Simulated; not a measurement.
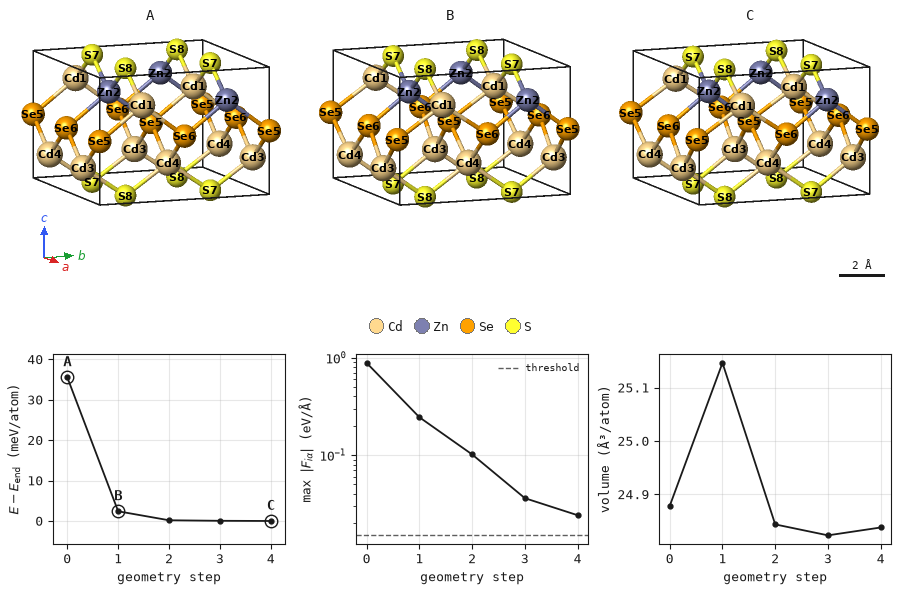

Frames of a relaxation of crystalline ZnCd₃Se₂S₂ (set up in Cmm2), marked on the history of the run. The picture is a ball-and-stick view of the conventional cell (2 times the calculation's cell), seen slightly off an axis. Lengths and directions refer to the drawn axes.

Case: 3 of 4 Zn sites taken by Cd, cell and atoms relaxed.

Level of theory: DFT PBEsol, scalar-relativistic, plane waves, PAW. Set-up: plane-wave cutoff 420 eV; k-point mesh 6 × 6 × 6; occupations gaussian; smearing width 0.02 eV; no spin polarisation; cell and atoms relaxed; force threshold 0.015 eV/Å; at most 60 steps.

Q: What happens along the run?

A: The run was cut off at its time limit before it had confirmed the relaxation, so the last structure need not be the relaxed one. The largest moves relative to the cell, 0.13 Å, are those of Se5 and Se6. Se6 goes along [0 1 1]. Largest moves by element: Se 0.13 Å, S 0.12 Å, Cd 0.02 Å, Zn 0.01 Å. The drawn cell changes as follows: a 8.257 → 8.219 Å (−0.5 %), b 8.257 → 8.286 Å (+0.3 %), c 5.838 → 5.836 Å (0.0 %); the volume changes by −0.2 %. Near-neighbour distances that change, for instance: Zn2–S7 2.486 → 2.349 Å, Zn2–Se5 2.571 → 2.450 Å, Cd1–S7 2.486 → 2.538 Å, Cd3–S7 2.486 → 2.531 Å. Among the angles between lasting bonds that change: Se5–Cd1–Se6 106.8° → 113.4°, Se5–Cd3–S8 109.4° → 114.8°, S7–Cd1–S8 112.3° → 116.3°. The space group stays Cmm2 (No. 35). Over 4 geometry steps the energy falls by 35.6 meV per atom. The largest force component goes from 0.88 to 0.024 eV/Å. Pressure: 0.60 GPa at the start and −0.01 GPa at the end. Cost: 10 min on 1 thread of AMD EPYC 7R43 64-Core Processor (Zen 3), with other jobs on the host, peak memory 0.81 GiB. From step 0 to 1: Se atoms move most (0.15 Å), volume +1.1 %, energy −33.2 meV per atom. From step 1 to 4: Zn2 moves most (0.03 Å), volume −1.2 %, energy −2.4 meV per atom.

```
step  E − E(0), meV/atom  largest force component, eV/Å  pressure, GPa  volume, Å³/atom
   0                0.00                         0.8838           0.60           24.878
   1              -33.16                         0.2446          -0.71           25.146
   2              -35.39                         0.1016          -0.02           24.844
   3              -35.52                         0.0361           0.03           24.823
   4              -35.56                         0.0241          -0.01           24.838
```
